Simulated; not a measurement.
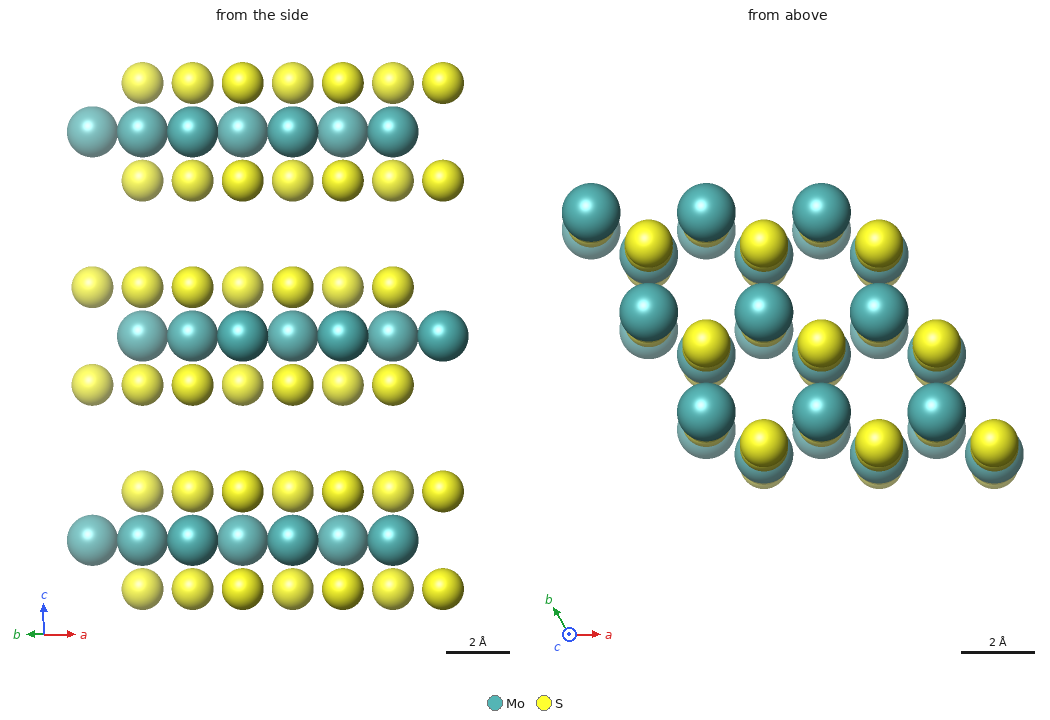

A spheres-only picture of a periodic slab, seen from the side and from above. The surface normal points up in side views; the vacuum is left out. 3×3 cells are drawn in the plane, with atoms at the edges repeated.

The cell holds 3 Mo, 6 S.

### What do the upper and lower surfaces expose?

The top face ends in S, the bottom face in S. The two faces are alike.

### How thick is it?

About 16 Å from the lowest to the highest atom.

### State the number of planes and their content from above.

Nine planes: S / Mo / S / S / Mo / S / S / Mo / S.

Origin of the cell: a structure listed in the Materials Project. The cell was then strained or its atoms displaced on purpose. The program was used for an electronic-structure calculation on it.

Timing: the r2SCAN single point behind this (9 atoms in its input) took 43 s of wall time on 2 threads of virtual AMD Turin (Zen 5), with a peak memory of 1.1 GiB. The host was shared with other jobs. The program was a development build.
